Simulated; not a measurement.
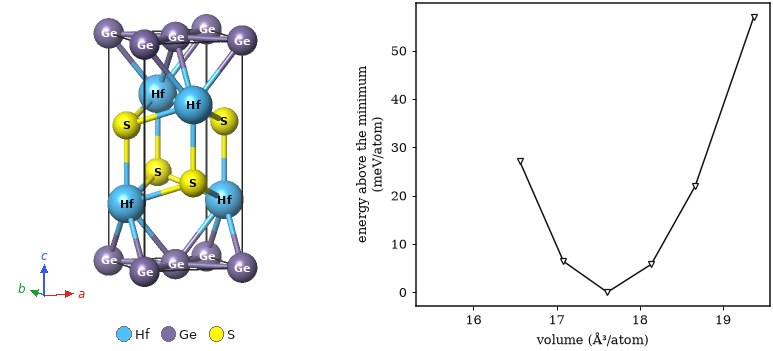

The figure shows the energy above the minimum against volume for HfGeS, space group P4/nmm (No. 129). The conventional cell is drawn beside the plot.

Cell as given: a = 3.636 Å, b = 3.636 Å, c = 7.993 Å, α = 90.00°, β = 90.00°, γ = 90.00°; 6 atoms.

Computed with an electronic-structure code: third-order Birch-Murnaghan fit to density functional energies at scaled volumes of the given relaxed cell, shape and atoms relaxed at each volume (as far as symmetry leaves them free); energies count from the fitted minimum; plane waves with PAW datasets, Γ-centred k mesh. Level: PBE, no spin polarisation.

- wave cutoff: 420 eV
- k mesh: 10×10×6
- occupations: Gaussian
- smearing width: 0.1 eV

The points at volume 15.497 Å³/atom and 16.025 Å³/atom are left out of the plot. What values does the calculation give there?

```json
{"volume (Å³/atom)": "15.497", "energy above the minimum (meV/atom)": "122.5"}
{"volume (Å³/atom)": "16.025", "energy above the minimum (meV/atom)": "64.8"}
```

Wall-clock times with 6 atoms in the input, where recorded: PBE cell relaxation, 32 s on 4 threads of Intel Xeon Platinum 8559C (Emerald Rapids); PBE fixed-volume relaxation (7 runs), 69 s to 2.6 min each on one thread (processor not recorded). Each time covers all that its run computed. Some hosts were shared, and the program was a development build.
